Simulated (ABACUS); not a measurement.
## TiAl$_{3}$: geometry relaxation (part 2 of 2)

Continued. System: TiAl$_{3}$ (I4/mmm, 4 atoms in the cell). Method: Kohn-Sham DFT of a periodic cell, r2SCAN, SG15 ONCV 1.2 PBE, no spin polarisation (ABACUS 3.10.1); cutoff 1319.75 eV, 6×6×6 k-mesh, fermi-dirac of 0.05 eV. The structure derives from a Materials Project entry.

Geometry of the input (Å; fractional positions):
```
-1.9111  1.9111  4.2807
1.9111  -1.9111  4.2807
1.9111  1.9111  -4.2807
Ti 0.0000  0.0000  0.0000
Al 0.2500  0.7500  0.5000
Al 0.7500  0.2500  0.5000
Al 0.5000  0.5000  0.0000
```

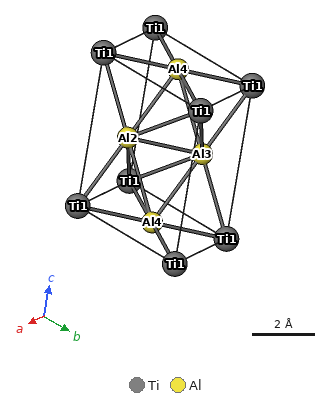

The geometry at step 1 of the log (ball-and-stick view of the reduced cell, seen slightly off an axis; atoms are numbered from 1 in the order of the input).

## The program's output, continued
```
----------------------------------------------------------

 PW ALGORITHM --------------- ION=   1  ELEC=   8--------------------------------

 Density error is 7.82469607139e-09
                          Error Threshold = 3.20716585442e-10
----------------------------------------------------------
     Energy           Rydberg                 eV
----------------------------------------------------------
 E_KohnSham     -530.9642072478      -7224.1386526229
 E_KS(sigma->0) -530.9637796138      -7224.1328343636
 E_Harris       -530.9635293529      -7224.1294293895
 E_band         -120.8014621577      -1643.5882120764
 E_one_elec     -282.8924471267      -3848.9492020867
 E_Hartree      123.1890626415       1676.0731832031
 E_xc           -61.7019087617       -839.4975366359
 E_Ewald        -309.5580587328      -4211.7534605849
 E_entropy(-TS) -0.0008552680        -0.0116365186
 E_descf        0.0000000000         0.0000000000
 E_exx          0.0000000000         0.0000000000
 E_Fermi        0.8998927416         12.2436688745
----------------------------------------------------------

 charge density convergence is achieved
 final etot is -7224.1386526 eV
 EFERMI = 12.243668874 eV

 STATE ENERGY(eV) AND OCCUPATIONS    NSPIN == 1
[... levels at 8 further k points ...]

------------------------------------------------------------------------------------------
 TOTAL-FORCE (eV/Angstrom)
------------------------------------------------------------------------------------------
                       Ti1         0.0000000000         0.0000000000         0.0000000000
                       Al1         0.0000000000         0.0000000000         0.0000000000
                       Al2         0.0000000000         0.0000000000         0.0000000000
                       Al3         0.0000000000         0.0000000000         0.0000000000
------------------------------------------------------------------------------------------

----------------------------------------------------------------
 TOTAL-STRESS (KBAR)
----------------------------------------------------------------
         2.1361098850         0.0000000000        -0.0000000000
         0.0000000000         2.1361098850         0.0000000000
         0.0000000000         0.0000000000        -1.0134005768
----------------------------------------------------------------
 TOTAL-PRESSURE: 1.086273 KBAR

 Largest gradient in force is 0.000000 eV/A.
 Threshold is 0.010000 eV/A.

 Largest gradient in stress is 2.136110 kbar.
 Threshold is 1.000000 kbar.

 Relaxation is not converged yet!
DIRECT COORDINATES
    atom                   x                   y                   z     mag                  vx                  vy                  vz
taud_Ti1            0.0000000000        0.0000000000        0.0000000000  0.0000        0.0000000000        0.0000000000        0.0000000000
taud_Al1            0.2500000000        0.7500000000        0.5000000000  0.0000        0.0000000000        0.0000000000        0.0000000000
taud_Al2            0.7500000000        0.2500000000        0.5000000000  0.0000        0.0000000000        0.0000000000        0.0000000000
taud_Al3            0.5000000000        0.5000000000        0.0000000000  0.0000        0.0000000000        0.0000000000        0.0000000000

                          Volume (Bohr^3) = 422.695994
                             Volume (A^3) = 62.637009

 Lattice vectors: (Cartesian coordinate: in unit of a_0)
            -1.913099           +1.913099           +4.278552
            +1.913099           -1.913099           +4.278552
            +1.913099           +1.913099           -4.278552
 Reciprocal vectors: (Cartesian coordinate: in unit of 2 pi/a_0)
            +0.000000           +0.261356           +0.116862
            +0.261356           +0.000000           +0.116862
            +0.261356           +0.261356           +0.000000

 -------------------------------------------
 STEP OF RELAXATION : 2
 -------------------------------------------

[... set-up of the moved cell ...]

 PW ALGORITHM --------------- ION=   2  ELEC=   1--------------------------------
 Notice: Threshold on eigenvalues was too large.
 hsover_error=0.450000 > DRHO=0.000003
 Origin diag ethr = 0.010000
 New diag ethr = 0.000000

 Density error is 0.000001409811
                          Error Threshold = 0.000000006834
----------------------------------------------------------
     Energy           Rydberg                 eV
----------------------------------------------------------
 E_KohnSham     -530.9642076072      -7224.1386575133
 E_Harris       -530.9788815935      -7224.3383073386
 E_Fermi        0.8982843228         12.2217852142
----------------------------------------------------------

[... 3 further cycles ...]
 PW ALGORITHM --------------- ION=   2  ELEC=   5--------------------------------

 Density error is 0.000000000228
                          Error Threshold = 0.000000000030
----------------------------------------------------------
     Energy           Rydberg                 eV
----------------------------------------------------------
 E_KohnSham     -530.9642118912      -7224.1387158003
 E_KS(sigma->0) -530.9637792906      -7224.1328299666
 E_Harris       -530.9641566062      -7224.1379636090
 E_band         -120.8803936450      -1644.6621300556
 E_one_elec     -283.1359977339      -3852.2628780960
 E_Hartree      123.2679430078       1677.1464056454
 E_xc           -61.6974148306       -839.4363935655
 E_Ewald        -309.3978771333      -4209.5740781168
 E_entropy(-TS) -0.0008652013        -0.0117716674
 E_descf        0.0000000000         0.0000000000
 E_exx          0.0000000000         0.0000000000
 E_Fermi        0.8982547390         12.2213827065
----------------------------------------------------------

 charge density convergence is achieved
 final etot is -7224.13871580029 eV
 EFERMI = 12.22138270650 eV

 STATE ENERGY(eV) AND OCCUPATIONS    NSPIN == 1
 1/8 kpoint (Cartesian) = 0.00000 0.00000 0.00000 (6725 pws)
       1     -94.236494       0.009259
       2     -94.124970       0.009259
       3     -94.120554       0.009259
       4     -53.629674       0.009259
       5     -53.536059       0.009259
       6     -53.536059       0.009259
       7     -53.475324       0.009259
       8     -53.475324       0.009259
       9     -53.452689       0.009259
      10     -53.452689       0.009259
      11     -53.421172       0.009259
      12     -53.417141       0.009259
      13     -47.121072       0.009259
      14     -22.239117       0.009259
      15     -22.239117       0.009259
      16     -22.150122       0.009259
      17       1.386697       0.009259
      18       9.205295       0.009259
      19       9.304345       0.009259
      20      10.694843       0.009259
      21      10.887378       0.009259
      22      10.887378       0.009259
      23      13.078635       0.000000
      24      13.936485       0.000000
      25      13.936485       0.000000
      26      14.326884       0.000000
      27      15.064124       0.000000
      28      16.345367       0.000000

 2/8 kpoint (Cartesian) = 0.04356 0.00000 -0.01948 (6780 pws)
       1     -94.236495       0.074074
       2     -94.124681       0.074074
       3     -94.120850       0.074074
       4     -53.629633       0.074074
       5     -53.536184       0.074074
       6     -53.536073       0.074074
       7     -53.473832       0.074074
       8     -53.473793       0.074074
       9     -53.454302       0.074074
      10     -53.454196       0.074074
      11     -53.420948       0.074074
      12     -53.417391       0.074074
      13     -47.120670       0.074074
      14     -22.246422       0.074074
      15     -22.238663       0.074074
      16     -22.149821       0.074074
      17       1.754710       0.074074
      18       8.239573       0.074074
      19       9.503982       0.074074
      20      10.239815       0.074074
      21      10.771431       0.074074
      22      11.096460       0.074074
      23      12.316453       0.009626
      24      13.380002       0.000000
      25      14.237658       0.000000
      26      14.861256       0.000000
      27      15.755316       0.000000
      28      16.502004       0.000000

 3/8 kpoint (Cartesian) = 0.08712 0.00000 -0.03895 (6811 pws)
       1     -94.236488       0.074074
       2     -94.123875       0.074074
       3     -94.121661       0.074074
       4     -53.629544       0.074074
       5     -53.536427       0.074074
       6     -53.536100       0.074074
       7     -53.469788       0.074074
       8     -53.469625       0.074074
       9     -53.458592       0.074074
      10     -53.458316       0.074074
      11     -53.420261       0.074074
      12     -53.418123       0.074074
      13     -47.119865       0.074074
      14     -22.260992       0.074074
      15     -22.237755       0.074074
      16     -22.149211       0.074074
      17       2.828282       0.074074
      18       6.642205       0.074074
      19       8.388838       0.074074
      20       9.492316       0.074074
      21      11.211632       0.074074
      22      11.663616       0.074073
      23      12.205296       0.042944
      24      13.611443       0.000000
      25      14.599278       0.000000
      26      14.968049       0.000000
      27      15.930977       0.000000
      28      17.062919       0.000000

 4/8 kpoint (Cartesian) = 0.13068 0.26136 0.05843 (6800 pws)
       1     -94.236482       0.037037
       2     -94.122769       0.037037
       3     -94.122765       0.037037
       4     -53.629498       0.037037
       5     -53.536546       0.037037
       6     -53.536112       0.037037
       7     -53.464321       0.037037
       8     -53.464187       0.037037
       9     -53.464044       0.037037
      10     -53.463871       0.037037
      11     -53.419344       0.037037
      12     -53.419060       0.037037
      13     -47.119462       0.037037
      14     -22.268257       0.037037
      15     -22.237301       0.037037
      16     -22.148903       0.037037
      17       4.344080       0.037037
      18       4.725273       0.037037
      19       8.267952       0.037037
      20       9.022193       0.037037
      21      11.048516       0.037037
      22      11.937544       0.036911
      23      12.777849       0.000001
      24      14.267427       0.000000
      25      14.363834       0.000000
      26      15.157775       0.000000
      27      15.462882       0.000000
      28      17.029940       0.000000

 5/8 kpoint (Cartesian) = 0.04356 0.04356 -0.03895 (6798 pws)
       1     -94.236490       0.074074
       2     -94.124428       0.074074
       3     -94.121107       0.074074
       4     -53.629566       0.074074
       5     -53.536205       0.074074
       6     -53.536204       0.074074
       7     -53.475826       0.074074
       8     -53.469153       0.074074
       9     -53.458969       0.074074
      10     -53.452241       0.074074
      11     -53.420779       0.074074
      12     -53.417612       0.074074
      13     -47.120286       0.074074
      14     -22.246336       0.074074
      15     -22.245342       0.074074
      16     -22.149733       0.074074
      17       2.234264       0.074074
      18       7.481572       0.074074
      19       9.110547       0.074074
      20       9.837460       0.074074
      21      10.764179       0.074074
      22      11.291654       0.074074
      23      11.861754       0.074018
      24      13.953464       0.000000
      25      14.137367       0.000000
      26      14.952607       0.000000
      27      15.997597       0.000000
      28      16.435404       0.000000

 6/8 kpoint (Cartesian) = 0.17424 0.21780 0.05843 (6812 pws)
       1     -94.236483       0.148148
       2     -94.123727       0.148148
       3     -94.121808       0.148148
       4     -53.629504       0.148148
       5     -53.536426       0.148148
       6     -53.536204       0.148148
       7     -53.474758       0.148148
       8     -53.465051       0.148148
       9     -53.463162       0.148148
      10     -53.453431       0.148148
      11     -53.420136       0.148148
      12     -53.418269       0.148148
      13     -47.119554       0.148148
      14     -22.260118       0.148148
      15     -22.244614       0.148148
      16     -22.148916       0.148148
      17       3.391795       0.148148
      18       6.501033       0.148148
      19       7.776361       0.148148
      20       9.797824       0.148148
      21      10.233717       0.148148
      22      11.587357       0.148148
      23      12.098330       0.136499
      24      13.962416       0.000000
      25      14.059842       0.000000
      26      15.098009       0.000000
      27      15.833260       0.000000
      28      16.834183       0.000000

[... levels at 2 further k points ...]

------------------------------------------------------------------------------------------
 TOTAL-FORCE (eV/Angstrom)
------------------------------------------------------------------------------------------
                       Ti1         0.0000000000         0.0000000000         0.0000000000
                       Al1         0.0000000000         0.0000000000         0.0000000000
                       Al2         0.0000000000         0.0000000000         0.0000000000
                       Al3         0.0000000000         0.0000000000         0.0000000000
------------------------------------------------------------------------------------------

----------------------------------------------------------------
 TOTAL-STRESS (KBAR)
----------------------------------------------------------------
        -0.9640166159         0.0000000000        -0.0000000000
         0.0000000000        -0.9640166159         0.0000000000
         0.0000000000        -0.0000000000        -0.7981200417
----------------------------------------------------------------
 TOTAL-PRESSURE: -0.908718 KBAR

 Largest gradient in force is 0.000000 eV/A.
 Threshold is 0.010000 eV/A.

 Largest gradient in stress is 0.964017 kbar.
 Threshold is 1.000000 kbar.

 Relaxation is converged!

 --------------------------------------------
 !FINAL_ETOT_IS -7224.1387158002944489 eV
 --------------------------------------------
```

## Standard output
```
ABACUS v3.10.1

               Atomic-orbital Based Ab-initio Computation at UStc

 dft_functional readin is: MGGA_X_R2SCAN+MGGA_C_R2SCAN
 dft_functional in pseudopot file is: PBE
 Please make sure this is what you need
 dft_functional readin is: MGGA_X_R2SCAN+MGGA_C_R2SCAN
 dft_functional in pseudopot file is: PBE
 Please make sure this is what you need

%%%%%%%%%%%%%%%%%%%%%%%%%%%%%%%%%%%%%%%%%%%%%%%%%%%%%%%%%%%%%%%%%%%%%%%%%%%%%%%%%%%%%%%%%%%%%%%%%%%%%%%%%
 Warning: the number of valence electrons in pseudopotential > 4 for Ti: [Ar] 3d2 4s2
 Warning: the number of valence electrons in pseudopotential > 3 for Al: [Ne] 3s2 3p1
 Pseudopotentials with additional electrons can yield (more) accurate outcomes, but may be less efficient.
 If you're confident that your chosen pseudopotential is appropriate, you can safely ignore this warning.
%%%%%%%%%%%%%%%%%%%%%%%%%%%%%%%%%%%%%%%%%%%%%%%%%%%%%%%%%%%%%%%%%%%%%%%%%%%%%%%%%%%%%%%%%%%%%%%%%%%%%%%%%

 UNIFORM GRID DIM        : 60 * 60 * 60
 UNIFORM GRID DIM(BIG)   : 60 * 60 * 60
func,idMGGA_X_R2SCAN 497
func,idMGGA_C_R2SCAN 498
 ---------------------------------------------------------
 Cell relaxation calculations
 ---------------------------------------------------------
 SPIN    KPOINTS         PROCESSORS  THREADS
 1       30              4           4
 ---------------------------------------------------------
 Use plane wave basis
 ---------------------------------------------------------
 ELEMENT NATOM       XC
 Ti      1
 Al      3
 ---------------------------------------------------------
 Initial plane wave basis and FFT box
 ---------------------------------------------------------
 -------------------------------------------
 STEP OF RELAXATION : 1
 -------------------------------------------
 START CHARGE      : atomic
 ITER       ETOT/eV          EDIFF/eV         DRHO         DKIN
 DA1     -7.22245338e+03   0.00000000e+00   1.1810e-01   7.0224e-01
 DA2     -7.22301285e+03  -5.59475205e-01   1.3301e-01   4.3309e-01
 DA3     -7.22405355e+03  -1.04069756e+00   4.5510e-02   8.2614e-02
 DA4     -7.22412970e+03  -7.61499724e-02   2.2543e-03   2.4241e-02
 DA5     -7.22413808e+03  -8.37920424e-03   9.9791e-05   6.0493e-03
 DA6     -7.22413864e+03  -5.66123380e-04   1.0848e-06   4.1579e-04
 DA7     -7.22413865e+03  -7.10611471e-06   1.4432e-07   3.9334e-04
 DA8     -7.22413865e+03  -6.57773476e-07   7.8247e-09   3.7935e-04
----------------------------------------------------------------
 TOTAL-STRESS (KBAR)
----------------------------------------------------------------
         2.1361098850         0.0000000000        -0.0000000000
         0.0000000000         2.1361098850         0.0000000000
         0.0000000000         0.0000000000        -1.0134005768
----------------------------------------------------------------
 TOTAL-PRESSURE: 1.086273 KBAR

 ETOT DIFF (eV)       : 0.000000
 LARGEST GRAD (eV/A)  : 0.000000
 -------------------------------------------
 STEP OF RELAXATION : 2
 -------------------------------------------
 ITER       ETOT/eV          EDIFF/eV         DRHO         DKIN
 DA1     -7.22413866e+03   0.00000000e+00   1.4098e-06   2.7924e-03
 DA2     -7.22413868e+03  -2.67329463e-05   3.4508e-06   2.0823e-03
 DA3     -7.22413871e+03  -2.72893108e-05   3.3778e-08   8.0380e-04
 DA4     -7.22413872e+03  -4.11594153e-06   1.3655e-08   5.4624e-05
 DA5     -7.22413872e+03  -1.48751583e-07   2.2837e-10   4.0674e-05
----------------------------------------------------------------
 TOTAL-STRESS (KBAR)
----------------------------------------------------------------
        -0.9640166159         0.0000000000        -0.0000000000
         0.0000000000        -0.9640166159         0.0000000000
         0.0000000000        -0.0000000000        -0.7981200417
----------------------------------------------------------------
 TOTAL-PRESSURE: -0.908718 KBAR

 ETOT DIFF (eV)       : -0.000063
 LARGEST GRAD (eV/A)  : 0.000000
```

## Trajectory as extended XYZ (Å, eV, eV/Å), 2 frames, from step=0 to step=1
```
4
Lattice="-1.9111 1.9111 4.2807 1.9111 -1.9111 4.2807 1.9111 1.9111 -4.2807" Properties=species:S:1:pos:R:3:forces:R:3 step=0 energy=-7224.13865 pressure_GPa=0.11
Ti    0.0000    0.0000    0.0000    0.0000   0.0000   0.0000
Al    1.9111    0.0000    2.1403    0.0000   0.0000   0.0000
Al    0.0000    1.9111    2.1403    0.0000   0.0000   0.0000
Al    0.0000    0.0000    4.2807    0.0000   0.0000   0.0000
4
Lattice="-1.9131 1.9131 4.2786 1.9131 -1.9131 4.2786 1.9131 1.9131 -4.2786" Properties=species:S:1:pos:R:3:forces:R:3 step=1 energy=-7224.13872 pressure_GPa=-0.09
Ti    0.0000    0.0000    0.0000    0.0000   0.0000   0.0000
Al    1.9131    0.0000    2.1393    0.0000   0.0000   0.0000
Al    0.0000    1.9131    2.1393    0.0000   0.0000   0.0000
Al    0.0000    0.0000    4.2786    0.0000   0.0000   0.0000
```

## Results in brief

| quantity | value |
| --- | --- |
| outcome | converged |
| space group (tolerance 0.01 Å) | I4/mmm (139) |
| electrons treated | 45 |
| free energy | −7224.1387 eV |
| Fermi energy | 12.221 eV |
| gap on the k-point mesh | none (metallic) |
| pressure | −0.09 GPa |
| final volume | 62.64 Å³ |
| largest force (length of the vector) at the end | under 0.001 eV/Å |
| final cell | a = 5.062 Å, b = 5.062 Å, c = 5.062 Å, α = 135.59°, β = 135.59°, γ = 64.61° |
| hardware | 4 threads of Intel Xeon (Granite Rapids), 32 GiB of memory available, shared host |
